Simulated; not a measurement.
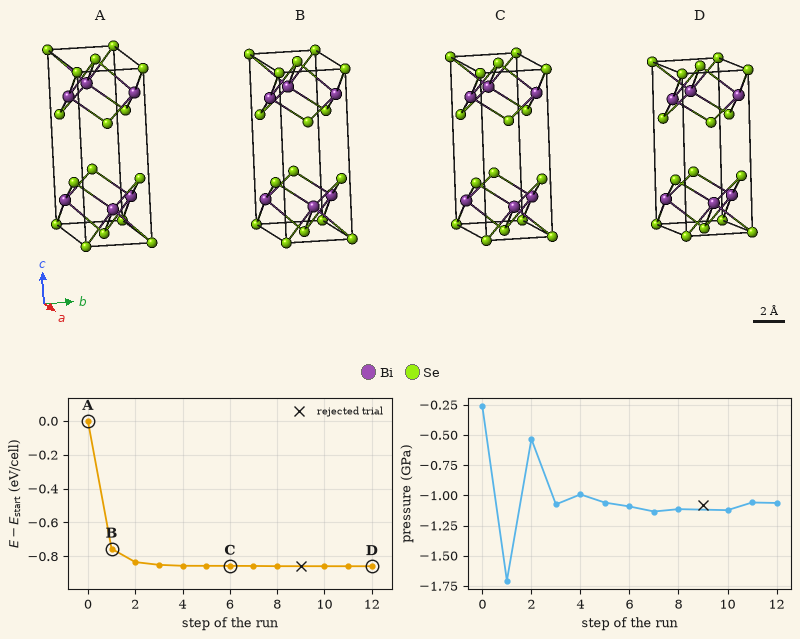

Frames of a relaxation of crystalline Bi2Se3 (set up in C2/m), marked on the history of the run. Style: ball-and-stick. Shown: the conventional cell (2 times the calculation's cell), slightly off an axis. Lengths and directions refer to the drawn axes.

Case: biaxial strain in the a-b plane of +6.0 %; c and atoms relaxed.

Method: DFT PBE, scalar-relativistic, plane waves, PAW.

Input file:
```yaml
crystal:
  lattice:
    - [2.2202574905, 1.2818662598, 11.1349060998]
    - [-2.2202574905, 1.2818662598, 11.1349060998]
    - [0.0, -2.2200072468, 11.0953359565]
  atoms:
    - { symbol: Bi, position: [0.3479599163, 0.3479599163, 0.4876767815] }
    - { symbol: Bi, position: [0.6520400837, 0.6520400837, 0.5123232185] }
    - { symbol: Se, position: [0.0, 0.0, 0.0] }
    - { symbol: Se, position: [0.3076121733, 0.3076121733, 0.0549812656] }
    - { symbol: Se, position: [0.6923878267, 0.6923878267, 0.9450187344] }
basis:
  ecutwfc: 420
kpoints:
  mp_grid: { grid: [6, 6, 6] }
hamiltonian:
  xc: pbe
scf:
  occupations: { method: gaussian, width: 0.02 }
output:
  forces: true
  stress: true
  eigenvalues: true
relax:
  adjacent_minimum: "off"
  f_tol: 0.008
  max_steps: 40
  cell: { stress_tol: 0.015, fix: [a, b, gamma] }
```

Launched with:
```bash
dft run input.yaml --threads 1 --pin off --max-ram 2560MiB --backend cpu --events-out ev --progress --plain --runs-dir out
```

What happens along the run?

Answer. The run was cut off at its time limit before the relaxation converged, so the last structure is only a point on the way. The largest moves relative to the cell, 0.099 Å, are those of Se4 and Se5. Se5 goes along [−2 0 −1]. Largest moves by element: Se 0.099 Å, Bi 0.051 Å. The volume changes by −3.0 %, with a 7.004 → 7.124 Å (+1.7 %), b unchanged at 4.441 Å, c 11.315 → 10.606 Å (−6.3 %), β 100.7° → 89.7°. Near-neighbour distances that change, for instance: Bi1–Se3 2.895 → 3.111 Å, Bi1–Se3 (another image) 3.346 → 3.139 Å, Bi1–Se5 2.661 → 2.863 Å, Bi1–Se5 (another image) 3.086 → 2.920 Å. Among the angles between lasting bonds that change: Se5–Bi1–Se5 92.0° → 99.0°, Bi1–Se5–Bi1 92.0° → 99.0°, Se3–Bi1–Se5 92.9° → 90.9°. The space group stays C2/m (No. 12). Over 11 accepted moves (12 points after the start) the energy falls by 0.859 eV per cell of the calculation. The largest force component goes from 1.6 to 0.00076 eV/Å. The pressure goes from −0.26 to −1.06 GPa. The line search rejected the trial step at point 9 of the run, counted from 0. From step 0 to 1: Se atoms move most (0.19 Å), energy −0.755 eV per cell of the calculation. From step 1 to 6: Bi atoms move most (0.14 Å), volume −0.6 %, energy −0.101 eV per cell of the calculation. From step 6 to 12: Se atoms move most (0.28 Å), volume −2.3 %, energy −2.2 meV per cell of the calculation.

Limits of the set-up: without a dispersion correction the spacing of layers or molecules that only dispersion holds together is unreliable.

The PBE cell relaxation behind this (5 atoms in its input) was stopped at its time limit after 4.2 min of wall time on one thread of Intel Xeon 6975P-C (Granite Rapids), with a peak memory of 0.73 GiB. The host was shared, and the program was a development build.
